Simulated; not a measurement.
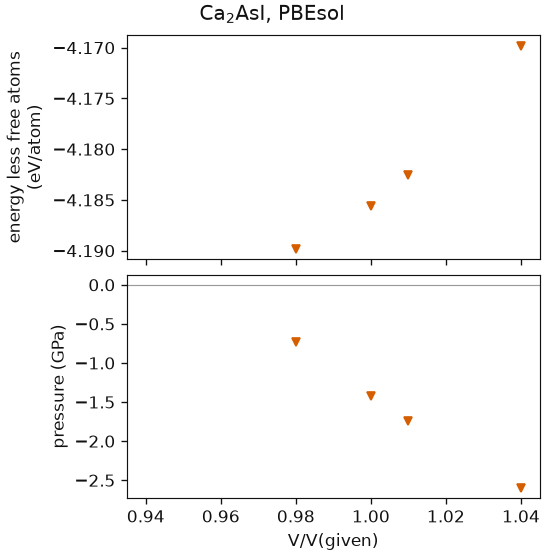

The figure shows the energy less free atoms and pressure against V/V(given) for Ca₂AsI, space group R-3m (No. 166).

Cell as given: a = 7.852 Å, b = 7.852 Å, c = 7.852 Å, α = 32.52°, β = 32.52°, γ = 32.52°; 4 atoms.

Method: periodic Kohn-Sham DFT of a crystal at fixed atoms, scaled to the stated factor times the given cell; pressure positive in compression, energy less spherical unpolarised free atoms. Level: PBEsol.

- method: all-electron LAPW
- relativity: scalar
- k mesh: 7×7×7
- occupations: Fermi–Dirac
- smearing width: 0.03 eV
- basis error target: 1 (meV/atom)
- nucleus: Gaussian

V(given) is 31.10 Å³/atom.

The point at V/V(given) 0.94 is left out of the plot. What does the calculation give there?

```
V/V(given)  energy less free atoms (eV/atom)  pressure (GPa)
      0.94                           -4.1894           0.897
```

Caveats: no spin-orbit coupling on heavy atoms; the atomic fractions, and in a volume scan the shape, are frozen while scaling, which makes layered, chain and framework solids too stiff.

Run times: 5 timed runs behind this (inputs of 4 atoms) took 50 to 74 s of wall time each (median 51 s), on one thread of Arm Neoverse V1. Launch command: `dft run input.yaml --threads 1 --pin off --max-ram 4096MiB --backend cpu --events-out ev --progress --plain --runs-dir out`. The hosts were shared, and the program was a development build.
